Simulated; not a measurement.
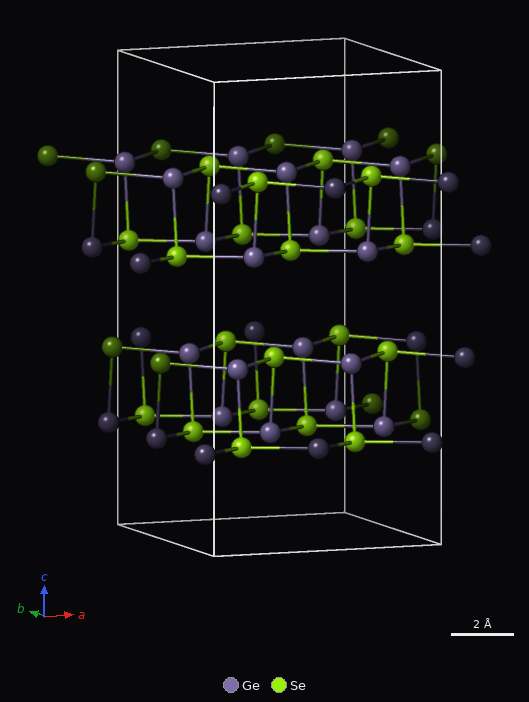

Figure 1. The input geometry (ball-and-stick view of the 2 × 2 repeat of the cell, with the vacuum cut short, seen slightly off an axis; neighbours outside the cell are drawn fainter). Near neighbours in the crystal (not all of them lie inside the picture): Ge has 3 Se at 2.54 to 2.66 Å; Se has 3 Ge at 2.54 to 2.66 Å.

**GeSe: single-point calculation (part 1 of 2)**

The run: single-point calculation of GeSe (slab, 8 atoms in the cell). Method and program: DFT PBE+D3(BJ), scalar-relativistic, plane waves, PAW, PAW set soft_1, no spin polarisation.

The structure derives from an entry of the Crystallography Open Database. Figures and captions count atoms from 1; the log counts them from 0 in places.

## Input file
```yaml
crystal:
  lattice:
    - [3.9628572388, 0.0, 0.0]
    - [0.0, 4.2334888418, 0.0]
    - [0.0, 0.0, 22.7020383865]
  atoms:
    - { symbol: Ge, position: [0.75, 0.5989649116, 0.2021365129] }
    - { symbol: Se, position: [0.25, 0.017485733, 0.1982200859] }
    - { symbol: Se, position: [0.75, 0.517485733, 0.3127921411] }
    - { symbol: Ge, position: [0.25, 0.0989649116, 0.3088757141] }
    - { symbol: Ge, position: [1.5, 1.3489649116, 0.4625104535] }
    - { symbol: Se, position: [1.0, 0.767485733, 0.4585940265] }
    - { symbol: Se, position: [1.5, 1.267485733, 0.5731660816] }
    - { symbol: Ge, position: [1.0, 0.8489649116, 0.5692496546] }
basis:
  ecutwfc: 420
kpoints:
  mp_grid: { grid: [7, 6, 1] }
hamiltonian:
  xc: pbe
  pseudopotentials: { kind: paw, paw: { folder: soft_1 } }
  dispersion: d3bj
scf:
  occupations: { method: gaussian, width: 0.05 }
output:
  forces: true
  eigenvalues: true
  write_density: true
  write_potential: true
  elf: true
  volumetric_format: npy
efield:
  axis: 3
  dipole_correction: true
  ramp_width: 0.04
```

Launch command:
```bash
dft run input.yaml --threads 2 --pin off --max-ram 6144MiB --backend cpu --events-out ev --progress --plain --runs-dir out
```

## The program's output
```
Engine: dft, x86_64-unknown-linux-gnu
Pseudopotentials: kind: paw
Pseudopotential: Ge, paw, valence charge 14, recommended cutoff 420 eV (normal), [file]
Pseudopotential: Se, paw, valence charge 16, recommended cutoff 420 eV (normal), [file]
Functional definition: PBE
  parameter kappa = 0.804
  parameter beta = 0.06672455060314922
  exchange = pbe_x(kappa = kappa, mu = beta*pi^2/3)
  correlation = pbe_c(beta = beta)
Crystal: 8 atoms, lattice volume = 380.866 Å³
Basis set: ecut = 420 eV, 7421 PW (Γ), exchange–correlation on 54×60×320 points (8 copies of the dense FFT grid, shifted against one another)
Bands: 72, of which v1, the nominal top of the filled ones, is band 60 counted from 1 (59 counted from 0)
Symmetry: 1 space group operations
Space group: P1 (ITA 1), of the structure as read, at distance tolerance 7.2e-5 Å
k-points: 22 of 42 (time reversal used)
Non-local potential: Ge, projectors of the file, l = 0: 2, l = 1: 2, l = 2: 3, l = 3: 1
Non-local potential: Se, projectors of the file, l = 0: 2, l = 1: 2, l = 2: 3, l = 3: 1
PAW form: soft (Blöchl's): semilocal exchange-correlation on the pseudo side does not see the compensation charge
PAW one-centre angular grid: Ge, 590 points (default); XC on 64 Gauss nodes
PAW one-centre angular grid: Se, 590 points (default); XC on 64 Gauss nodes
Initial density: superposition of atomic densities (neutral atoms: chi_scale 0, normalization atom)
Initial wavefunctions: pseudopotential atomic-orbital guess
Functional: x = pbe(κ = 0.804, μ = 0.2195149727645171), c = pbe(β = 0.06672455060314922)
iter 1 solved again at ethr=1.50e-3 eV; its pass at ethr=3.10e-3 eV (dr2=1.81e0 eV) is discarded
SCF iter   1: F=—  HF=-39060.667511 eV  |F-HF|=—  |Δ(HF+E_count)|=         —  Δρ=1.77e-2  dr2=1.81e0  ethr=1.50e-3  p=-0.000 e·Å  D=-1.67e-6 V/Å  ΔV_dip=0.00 eV  dr2_dipole=3.65e-4  V_vac-E_F(+/−)=5.14/5.14 eV  ⟨swp⟩=1.4  Hψ=7931  notcnv=0
efield: sawtooth ramp at fractional position 0.8657 (placed from the atoms, in the widest stretch of the axis that holds none; the zero of the levels goes with the place), width 0.0400; the density the first Hamiltonian is built on has a dipole p = -0.000 e·Å; the dipole correction subtracts the counter field D = -1.67e-6 V/Å, which shifts the + side's vacuum level by +0.00 eV against the − side's; the planar-averaged density in the ramp window peaks in size at 2.5e-6 e/Å³
preconditioner: auto → Resta (q_TF=auto, 2.251 Å⁻¹)  ε∞=2.7  [insulator: Δε(μ)=1.317 eV  Ē_g=9.161 eV  σ=0.050 eV  W_gap=1.00  n_scr=84 (ndim 8)  ℏωp=12.0 eV  f_vac=0.472  D(μ)=0.00/eV (n_scr^D=0)  ε∞_Penn≈2.7  vacuum switching on, ρ_ref=6.1e-3 e/Å³]
SCF iter   2: F=—  HF=-39060.268368 eV  |F-HF|=—  |Δ(HF+E_count)|=   3.99e-1  Δρ=8.43e-3  dr2=2.46e-1  ethr=1.50e-3  p=-0.007 e·Å  D=-3.44e-3 V/Å  ΔV_dip=0.08 eV  dr2_dipole=2.63e-4  V_vac-E_F(+/−)=4.68/4.60 eV  ⟨swp⟩=2.9  Hψ=2496  notcnv=0  defer=11
SCF iter   3: F=—  HF=-39060.255068 eV  |F-HF|=—  |Δ(HF+E_count)|=   1.33e-2  Δρ=3.41e-3  dr2=8.71e-2  ethr=2.05e-4  p=0.003 e·Å  D=1.34e-3 V/Å  ΔV_dip=-0.03 eV  dr2_dipole=1.81e-3  V_vac-E_F(+/−)=4.42/4.45 eV  ⟨swp⟩=2.3  Hψ=3200  notcnv=0  defer=134
SCF iter   4: F=—  HF=-39060.259637 eV  |F-HF|=—  |Δ(HF+E_count)|=   4.57e-3  Δρ=1.71e-3  dr2=7.76e-2  ethr=7.26e-5  p=-0.016 e·Å  D=-7.75e-3 V/Å  ΔV_dip=0.18 eV  dr2_dipole=4.68e-3  V_vac-E_F(+/−)=4.19/4.02 eV  ⟨swp⟩=2.1  Hψ=1812  notcnv=0  defer=134
SCF iter   5: F=—  HF=-39060.253447 eV  |F-HF|=—  |Δ(HF+E_count)|=   6.19e-3  Δρ=5.78e-4  dr2=2.06e-3  ethr=6.46e-5  p=-0.001 e·Å  D=-5.21e-4 V/Å  ΔV_dip=0.01 eV  dr2_dipole=3.85e-4  V_vac-E_F(+/−)=4.14/4.13 eV  ⟨swp⟩=2.0  Hψ=1778  notcnv=0  defer=134
SCF iter   6: F=—  HF=-39060.254141 eV  |F-HF|=—  |Δ(HF+E_count)|=   6.94e-4  Δρ=2.68e-4  dr2=1.32e-3  ethr=1.72e-6  p=-0.009 e·Å  D=-4.22e-3 V/Å  ΔV_dip=0.10 eV  dr2_dipole=6.56e-4  V_vac-E_F(+/−)=4.15/4.05 eV  ⟨swp⟩=2.0  Hψ=1804  notcnv=0  defer=134
SCF iter   7: F=—  HF=-39060.254092 eV  |F-HF|=—  |Δ(HF+E_count)|=   4.93e-5  Δρ=1.69e-4  dr2=1.64e-4  ethr=1.10e-6  p=-0.004 e·Å  D=-1.68e-3 V/Å  ΔV_dip=0.04 eV  dr2_dipole=3.13e-5  V_vac-E_F(+/−)=4.10/4.06 eV  ⟨swp⟩=2.0  Hψ=1672  notcnv=0  defer=134
SCF iter   8: F=—  HF=-39060.254167 eV  |F-HF|=—  |Δ(HF+E_count)|=   7.55e-5  Δρ=5.11e-5  dr2=1.20e-5  ethr=1.37e-7  p=-0.004 e·Å  D=-2.10e-3 V/Å  ΔV_dip=0.05 eV  dr2_dipole=2.93e-7  V_vac-E_F(+/−)=4.10/4.05 eV  ⟨swp⟩=2.0  Hψ=1838  notcnv=0  defer=134
SCF iter   9: F=—  HF=-39060.254196 eV  |F-HF|=—  |Δ(HF+E_count)|=   2.88e-5  Δρ=1.58e-5  dr2=8.78e-7  ethr=9.97e-9  p=-0.005 e·Å  D=-2.14e-3 V/Å  ΔV_dip=0.05 eV  dr2_dipole=1.93e-9  V_vac-E_F(+/−)=4.09/4.04 eV  ⟨swp⟩=2.0  Hψ=2740  notcnv=0  defer=134
SCF iter  10: F=-39060.254197 eV  HF=-39060.254197 eV  |F-HF|=1.10e-7  |Δ(HF+E_count)|=   1.04e-6  Δρ=5.37e-6  dr2=8.66e-8  ethr=8.33e-11  p=-0.005 e·Å  D=-2.14e-3 V/Å  ΔV_dip=0.05 eV  dr2_dipole=1.43e-10  V_vac-E_F(+/−)=4.09/4.04 eV  ⟨swp⟩=14.1  Hψ=12708  notcnv=0
WARN: dispersion: an atom stands within reach of a switch of its C6 between two reference coordination numbers of its element: through that C6 alone, e_disp changes by 0.025 eV or more while the distances to its neighbours run over a stretch of 0.05 Å that contains this geometry (sites counted from 0 in the run's list of atoms or, in a supercell that it derives, in that cell's: here a list of 8) — site 3 (Ge): coordination number 3.243 (about 3.01 to 3.48 with every neighbour 0.05 Å farther or nearer), switch near 3.408 between the references 2.919 (weight 0.78) and 3.897 (weight 0.22), e_disp changing by some 0.03 eV; site 4 (Ge): coordination number 3.263 (about 3.02 to 3.50 with every neighbour 0.05 Å farther or nearer), switch near 3.408 between the references 2.919 (weight 0.76) and 3.897 (weight 0.24), e_disp changing by some 0.03 eV; some 0.06 eV in sum. This is how the published method behaves, and the energy and the forces stay consistent. Where you compare this geometry's total energy with another's, compare their components.e_disp too, and, where the geometries are yours to choose, keep both on one side of the switch, which a site's coordination number tells: a relaxation that ends in reach of it can search the other side under relax.adjacent_minimum: search, except where no move that the cell, the constraints and the symmetry allow carries the atom there
SCF 1 converged in 10 iterations: F = -39060.254197 eV  dr2 = 8.66e-8
  greatest PAW one-centre occupation: 1.000 electrons in one spin orbital (limit 2), on the Se atom at site 2 (counted from 0), in its partial waves of l = 2
```

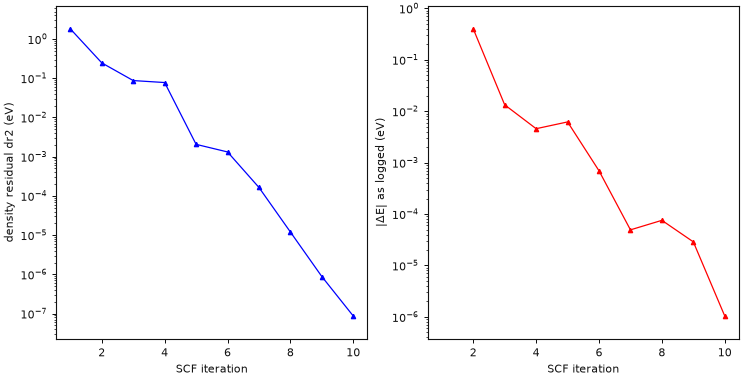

Figure 2. Convergence of the self-consistent field: density residual dr2 and size of the energy change against the SCF iteration. The residual falls at every step.

```
WARN: The output density's exchange-correlation potential varies sharply where the density is thin. Do not read a vacuum level from v_tot or v_xc, or from such a field of the output density. On a cell that repeats whose density bears no net charge and no dipole along the vacuum's axis use v_es (v_loc + v_h of the components); under efield.dipole_correction with no amplitude use v_es + v_field, which holds any external_charges[].barrier, or the levels of the report's work_function block, which leave it out; under a non-zero efield.amplitude the vacuum is tilted and has no level; on a cell that repeats and bears such a dipole with no correction it is tilted too, and efield.dipole_correction with no amplitude gives each side of its ramp a level where efield: is served; in a cell that repeats whose density bears a net charge (total_charge, or a fill off its count) it is curved and has none; of a slab under crystal.periodic whose density bears no net charge use v_es, which has a level on each side, short of where the two are joined; of another it falls or rises all the way out and has none; of a slab beside external_charges read slab_vacuum_level instead, which it has where they leave it neutral. The grid or the basis barely resolves most such structure, and the values can differ between equally converged runs; as a rule a tighter scf.convergence.dr2_threshold does not remove it. Where the density itself ripples (under the LDA too) a higher basis.ecutwfc lessens it. The files hold the spikes' plane waves up to the density's cutoff. Files: v_tot_of_output_density and the like, and their columns of v_z.tsv (output.write_potential); v_xc_of_output_density and the like, and their columns of v_comp_z.tsv (output.write_potential_components). Measured: with its Gaussian average of σ = 0.25 Å subtracted twice, the exchange-correlation potential is over 0.1 eV at 1 of the grid points where the equally averaged density (valence and model cores) is under 1e-3 e/Å³, and 0.108 eV at the most among them, at an averaged density of 1.3e-8 e/Å³. See output.write_potential in the manual, Limitations
SCF converged after 10 iterations
Free energy (F): -39060.254197 eV
Harris-Foulkes:  -39060.254197 eV  (|F-HF|=1.10e-7)
Internal energy: -39060.254197 eV  (E = F + TS)
E sigma→0 (E₀):  -39060.254197 eV
Fermi energy:    2.186121 eV
Dipole field:    D = -0.002129 V/Å  (p = -0.004480 e·Å, saw-weighted, corrected)
Work function:   Φ+ = 4.0902 eV   Φ− = 4.0419 eV
Levels:          The Fermi level and band energies are counted from a zero that moves with the ramp; work functions are not
--- Per-component energies (eV) ---
  E_band       = -2905.426935
  E_kinetic    = 804.000036
  E_local      = -94950.512312  (includes V_loc(G=0)·N_el)
  E_nonlocal   = -567.724428
  E_hartree    = 47150.037761
  E_xc         = -627.383000
  E_vxc        = -620.650750  (∫ρ·V_xc dr)
  E_paw        = -16546.596528  (= ΣΔE_a)
  E_vpaw       = -1870.590508  (= ΣTr[D̂ρ^β])
  E_aug_tail   = -0.001486  (compensation charges beyond the density's cutoff)
  E_efield     = 0.000005  (sawtooth field / dipole correction)
  E_vefield    = 0.000010  (∫n·V_field dr)
  E_ewald      = 25680.205747
  E_disp       = -2.279993  (pairwise vdW)
  E_smearing   = -0.000000  (= −TS)
  E_closure    = -0.000000  (closes the sum)
  Σ components = -39060.254197   (vs F -39060.254197, Δ=0.00e0)
--- Forces (eV/Å), atoms counted from 1 ---
  atom   1  Ge     0.00051940     0.01618466    -0.04352436
  atom   2  Se    -0.01904756    -0.03568590    -0.05313524
  atom   3  Se    -0.02579456     0.00460819     0.01121167
  atom   4  Ge     0.00609289    -0.04039684     0.19301189
  atom   5  Ge     0.02139802     0.03494344    -0.15382041
  atom   6  Se     0.00551525     0.02364126     0.00229153
  atom   7  Se     0.00671517    -0.00102461     0.02538326
  atom   8  Ge     0.00460293    -0.00229165     0.01857261
  max |Σ_I F_I| component: 2.14e-5 eV/Å
```

Cost: the PBE+D3(BJ) single point behind this (8 atoms in its input) took 33 s of wall time on 2 threads of Intel Xeon Platinum 8488C (Sapphire Rapids), with a peak memory of 0.91 GiB. The host was shared with other jobs. The program was a development build.
